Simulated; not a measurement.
Ru: several calculations on one system

Part 1: Relaxation

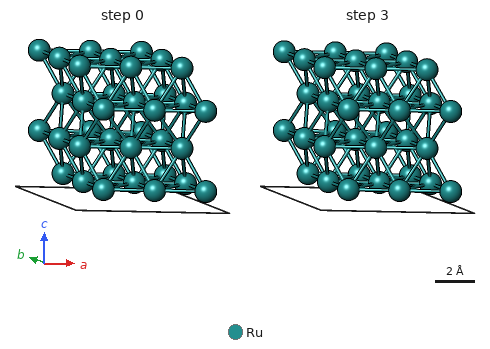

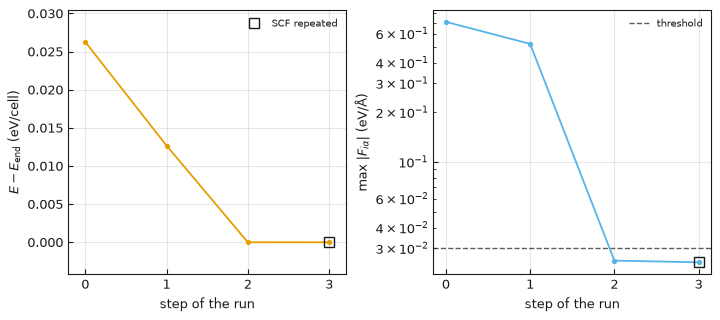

First and last geometry of a constrained relaxation of a slab of composition Ru (cut from the P6_3/mmc phase), with the history of the run. A ball-and-stick model of the 3 × 3 repeat of the cell, outlined in the plane, without the vacuum, seen slightly off an axis.

Case: clean slab, lower half held. The slab is the (0 0 1) face of Ru. 2 atoms are held fixed.

Method: DFT PBEsol, scalar-relativistic, plane waves, PAW.

The input:
```yaml
crystal:
  lattice:
    - [2.6895239995, 0.0, 0.0]
    - [-1.3447619997, 2.3291961076, 0.0]
    - [0.0, 0.0, 23.3778814273]
  atoms:
    - { symbol: Ru, position: [0.6666666667, 0.3333333333, 0.3635915438] }
    - { symbol: Ru, position: [0.3333333333, 0.6666666667, 0.4545305146] }
    - { symbol: Ru, position: [0.6666666667, 0.3333333333, 0.5454694854] }
    - { symbol: Ru, position: [0.3333333333, 0.6666666667, 0.6364084562] }
basis:
  ecutwfc: 420
kpoints:
  mp_grid: { grid: [12, 12, 1] }
hamiltonian:
  xc: pbesol
scf:
  occupations: { method: gaussian, width: 0.1 }
output:
  forces: true
  eigenvalues: true
  write_density: true
  write_potential: true
  elf: true
  volumetric_format: npy
relax:
  adjacent_minimum: "off"
  f_tol: 0.03
  max_steps: 70
  constraints: [{ sites: [0, 1] }]
efield:
  axis: 3
  dipole_correction: true
  ramp_width: 0.04
```

Launched with:
```bash
dft run input.yaml --threads 1 --pin off --max-ram 2560MiB --backend cpu --events-out ev --progress --plain --runs-dir out
```

Read the history and describe the run.

Answer. It converged. The energy falls by 26.3 meV per cell of the calculation in 2 accepted moves (3 points after the start). Largest force component left free by the constraints: 0.71 eV/Å at the start, 0.025 eV/Å at the end. 1 step only repeated the SCF at the same geometry. Ru4 moves most: 0.080 Å along the normal (−c). The cell stays as it was. Near-neighbour distances that change, for instance: Ru3–Ru4 2.633 → 2.576 Å.

```tsv
step	E − E(0), meV/atom	largest force component, eV/Å	note
0	0.00	0.7065	
1	-3.40	0.5197	
2	-6.57	0.0252	
3	-6.57	0.0246	same geometry, SCF repeated
```

Part 2: Relaxation

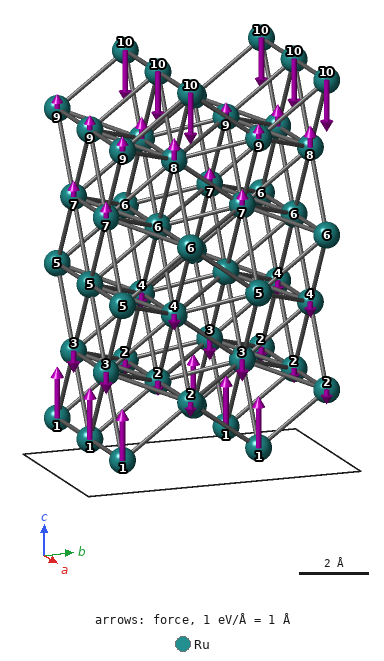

Starting geometry of a slab of composition Ru (cut from the P6_3/mmc phase) with the computed forces as purple arrows. The picture is a ball-and-stick view of the 2 × 2 repeat of the cell, outlined in the plane, without the vacuum, seen slightly off an axis.

Case: (1 0 0) slab, atoms relaxed. The slab is the (1 0 0) face of Ru.

All numbers below come from DFT r2SCAN, scalar-relativistic, plane waves, PAW.

Input
```yaml
crystal:
  lattice:
    - [2.7023482492, 0.0, 0.0]
    - [0.0, 4.2659655209, 0.0]
    - [0.0, 0.0, 25.9214104239]
  atoms:
    - { symbol: Ru, position: [0.0, 0.25, 0.2893361078] }
    - { symbol: Ru, position: [0.0, 0.75, 0.3495257913] }
    - { symbol: Ru, position: [0.5, 0.25, 0.379620633] }
    - { symbol: Ru, position: [0.5, 0.75, 0.4398103165] }
    - { symbol: Ru, position: [0.0, 0.25, 0.4699051583] }
    - { symbol: Ru, position: [0.0, 0.75, 0.5300948417] }
    - { symbol: Ru, position: [0.5, 0.25, 0.5601896835] }
    - { symbol: Ru, position: [0.5, 0.75, 0.620379367] }
    - { symbol: Ru, position: [0.0, 0.25, 0.6504742087] }
    - { symbol: Ru, position: [0.0, 0.75, 0.7106638922] }
basis:
  ecutwfc: 500
kpoints:
  mp_grid: { grid: [13, 8, 1] }
hamiltonian:
  xc: r2scan
scf:
  occupations: { method: gaussian, width: 0.1 }
output:
  forces: true
  eigenvalues: true
relax:
  adjacent_minimum: "off"
  f_tol: 0.02
  max_steps: 60
efield:
  axis: 3
  dipole_correction: true
  ramp_width: 0.04
```

Command:
```bash
dft run input.yaml --threads 2 --pin off --max-ram 5120MiB --backend cpu --events-out ev --progress --plain --runs-dir out
```

**What follows when this structure is relaxed?**

It isn't relaxed: the largest force vector, on Ru atoms, is 1.56 eV/Å. The atoms end up moving mostly along the starting forces (cosine between the two patterns 0.88). The energy falls by 0.258 eV per cell of the calculation in 4 geometry steps. Largest force component: 1.6 eV/Å at the start, 0.005 eV/Å at the end. The largest moves relative to the structure's centre, 0.15 Å, are those of Ru1 and Ru10. Ru1 goes along the normal (+c). The cell doesn't change. Among the contacts that change: Ru1–Ru3 2.702 → 2.579 Å, Ru1–Ru2 2.643 → 2.552 Å, Ru3–Ru4 2.643 → 2.628 Å, Ru2–Ru4 2.702 → 2.694 Å. Bond angles that change, for instance: Ru2–Ru1–Ru2 107.6° → 113.4°, Ru3–Ru1–Ru3 60.0° → 63.2°, Ru2–Ru1–Ru3 59.3° → 62.1°.

Part 3: A change

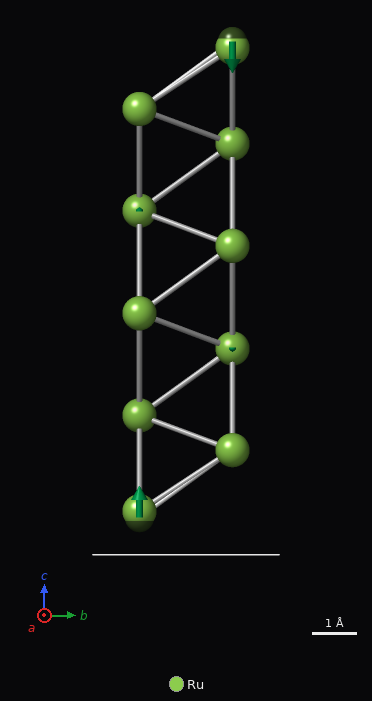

A (1 0 0) slab of Ru as cut from the relaxed bulk, drawn pale, and a changed version of it, drawn solid. The green arrows show how the atoms are displaced, magnified 5 times. A ball-and-stick model of the 2 × 1 repeat of the cell, outlined in the plane, without the vacuum, seen along the a axis.

Computed with DFT r2SCAN, scalar-relativistic, plane waves, PAW. (plane-wave cutoff 500 eV; occupations gaussian; smearing width 0.1 eV; no spin polarisation) The k-mesh is chosen for each cell (13×8×15, 13×8×1).

**What was done to the structure, and with what result?**

The atoms of the slab are relaxed at the bulk's in-plane cell. The surface energy (mean of the two faces) falls from 4.06 to 3.88 J/m². The top spacing, between the Ru and Ru planes, goes from 1.56 to 1.40 Å (−10.2 %), the bottom one (Ru to Ru) from 1.56 to 1.40 Å (−10.2 %). The work function of the top face goes from 4.22 to 4.14 eV. The cell stays as it was. The largest moves relative to the structure's centre, 0.15 Å, are those of Ru atoms. Among the bonded contacts that change: Ru–Ru 2.702 → 2.579 to 2.714 Å, Ru–Ru 2.643 → 2.552 to 2.651 Å.

Wall time of the runs, where recorded: PBEsol relaxation (4 atoms), 33 s on one thread of AMD EPYC 7R13 (Zen 3); r2SCAN single point (2 runs, 2 to 10 atoms), 17 s to 2.1 min each on 2 threads of Intel Xeon Platinum 8259CL (Skylake/Cascade Lake); r2SCAN relaxation (10 atoms), 7.5 min on 2 threads of Intel Xeon Platinum 8259CL (Skylake/Cascade Lake). This isn't a like-for-like benchmark. The hosts were shared with other jobs. The program was a development build.
